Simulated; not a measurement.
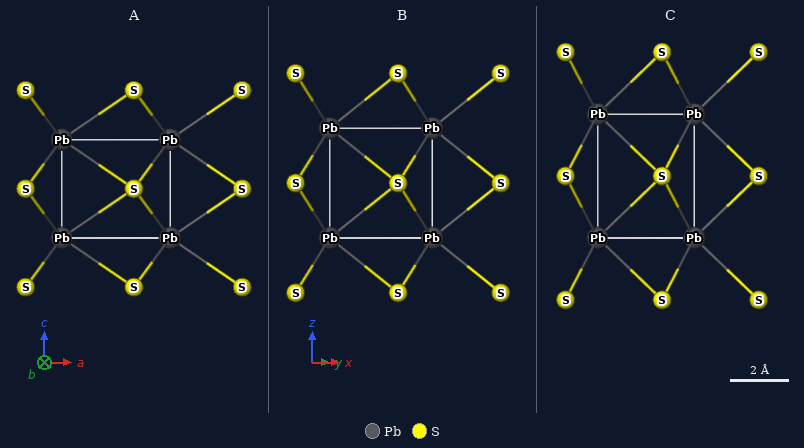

Crystalline PbS (P-6m2): the ratio of the cell's length along z to its lengths across, counted as 1 for the reference, is changed at fixed volume (a c/a path), with the atoms kept at their fractional coordinates. x, y and z are the Cartesian axes of the input. A ball-and-stick model of the cell of the calculation, seen along the b axis.

These are results of DFT PBEsol, scalar-relativistic, plane waves, PAW, not measurements. Set-up: plane-wave cutoff 420 eV; k-point mesh 15 × 15 × 14; occupations gaussian; smearing width 0.15 eV; no spin polarisation. Energies (free energies at the smearing named) are counted from the cell as listed in its source, which wasn't relaxed.

> Rank the frames from lowest to highest energy.

Lowest first: B (the relative ratio 1.00, 0.0 meV/atom), A (the relative ratio 0.85, 102.0 meV/atom), C (the relative ratio 1.20, 142.1 meV/atom). Over the whole scan: of the computed points the lowest is at the relative ratio 1.00, 0.0 meV/atom. At the ends of the scan the energy is 102.0 meV/atom (0.85) and 142.1 meV/atom (1.20). The unrelaxed reference is under a pressure of −2.9 GPa. The distortion keeps the space group P-6m2. At the relative ratio 1.20 the cell of the drawing goes a 4.090 → 3.849 Å, b 4.090 → 3.849 Å, c 3.788 → 4.278 Å.

Run times: 7 of the runs behind this (PBEsol single point; inputs of 2 atoms) needed 11 to 12 s of wall time each (median 11 s), on one thread (processor not recorded). Launch command: `dft run input.yaml --threads 1 --pin off --max-ram 1228MiB --backend cpu --events-out ev --progress --plain --runs-dir out`. The program was a development build.
